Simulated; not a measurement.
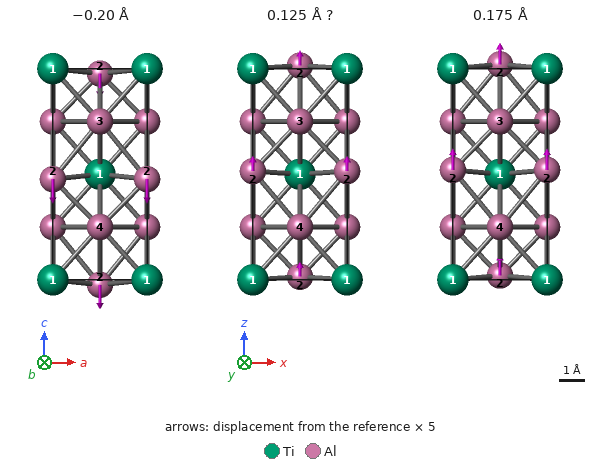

A scan of a crystal of TiAl₃ (I4/mmm): Al2 (one in each cell of 4 atoms) is moved along Cartesian [0 0 1], all else fixed. A ball-and-stick model of the conventional cell (2 times the calculation's cell), seen along the b axis. Purple arrows: displacements from the reference. Lengths and directions refer to the drawn axes.

Level of theory: DFT PBEsol, scalar-relativistic, plane waves, PAW. Set-up: plane-wave cutoff 420 eV; k-point mesh 18 × 18 × 18; occupations gaussian; smearing width 0.15 eV; no spin polarisation. Energies (free energies at the smearing named) are counted from the relaxed crystal.

```tsv
displacement (Å)	ΔE (meV/cell)
−0.200	85.9
−0.100	21.1
0.000	0.0
0.025	1.3
0.050	5.3
0.075	11.8
0.125	?
0.150	47.8
0.175	65.4
```

One row is withheld. What is its energy?

Answer. A straight line between the two neighbours gives 35.8 meV/cell. A cubic through the four nearest rows (0.050, 0.075, 0.150, 0.175) gives, with Lagrange weights, (−0.2000)(5.3) + (0.5000)(11.8) + (1.0000)(47.8) + (−0.3000)(65.4) = 33.0 meV/cell. The calculation gives 33.1 meV/cell, so the cubic is 0.1 meV/cell too low and the straight line 2.7 meV/cell too high, as the curve bends upwards here.

The whole profile:

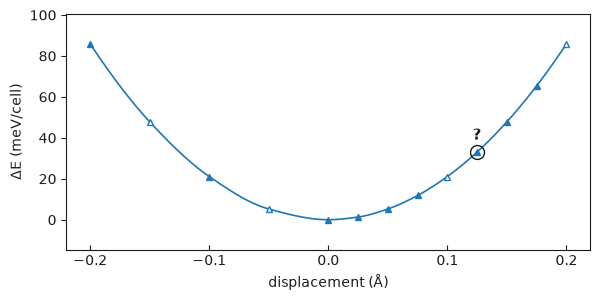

Cost: 9 of the runs behind this (PBEsol single point; inputs of 4 atoms) took 14 to 27 s of wall time each (median 24 s), on one thread of Intel Xeon 6975P-C (Granite Rapids). Launch command: `dft run input.yaml --threads 1 --pin off --max-ram 2560MiB --backend cpu --events-out ev --progress --plain --runs-dir out`. The hosts were shared, so the times are rough. The program was a development build.
